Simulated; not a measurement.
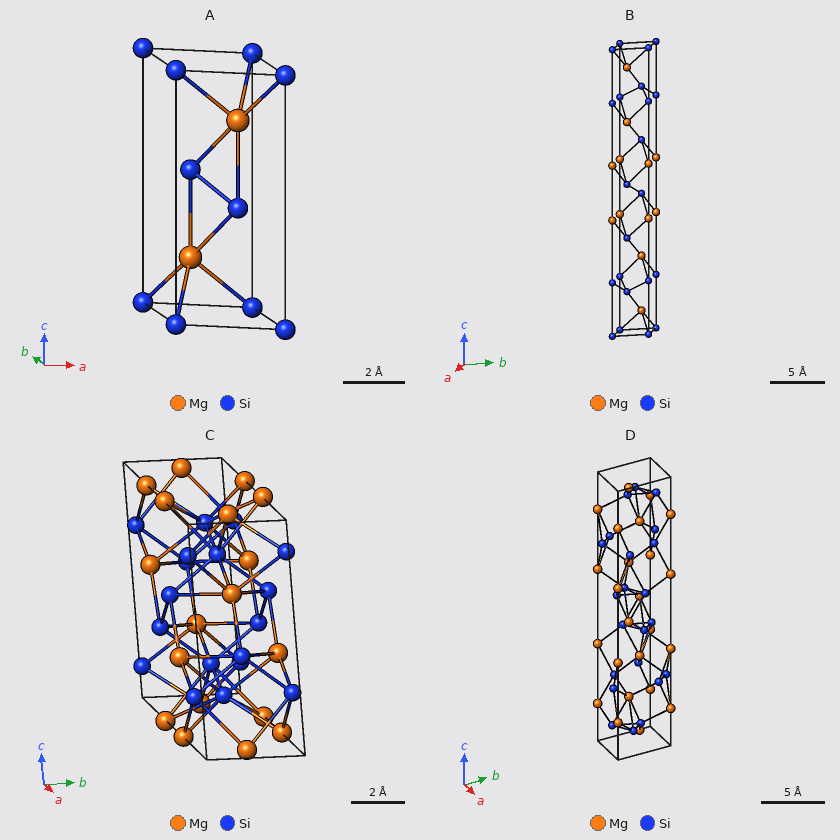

Four structures of Mg₂Si₃, each relaxed to rest (conventional cells in solid outline, small ones repeated, each panel with its own scale). Method: DFT PBE, scalar-relativistic, plane waves, PAW, without spin polarisation.

Name the structure in each panel.

Answer. A: 5 atoms a cell on a primitive hexagonal lattice, P-3m1; B: 15 atoms a cell on a rhombohedral (trigonal R) lattice, R-3m; C: 20 atoms a cell on a base-centred monoclinic lattice, C2/m; D: 30 atoms a cell on a rhombohedral (trigonal R) lattice, R-3c.

Rank them by energy, lowest first.

Answer. C, then A (+75 meV/atom), B (+110 meV/atom) and D (+333 meV/atom), energies at zero smearing.

Collect the results in a table.

Answer.
| panel | structure | E − E(lowest) (meV/atom) | volume (Å³/atom) | gap (eV) |
| --- | --- | --- | --- | --- |
| C | C2/m | 0 | 19.3 | metal |
| A | P-3m1 | 75 | 20.0 | metal |
| B | R-3m | 110 | 19.8 | metal |
| D | R-3c | 333 | 23.8 | metal |

Some of these may be structure types tried for this composition rather than known phases, and the most stable form need not be among them. Gaps are taken on the k-mesh, the band path or extra points of each run.

Cost: 4 timed runs behind this (PBE cell relaxation; inputs of 5 to 10 atoms) needed 68 s to 7.2 min of wall time each, on one thread of Arm Neoverse V1 or Arm Neoverse V2. Launch command: `dft run input.yaml --threads 1 --pin off --max-ram 2560MiB --backend cpu --events-out ev --progress --plain --runs-dir out`. The hosts were shared, and the program was a development build.
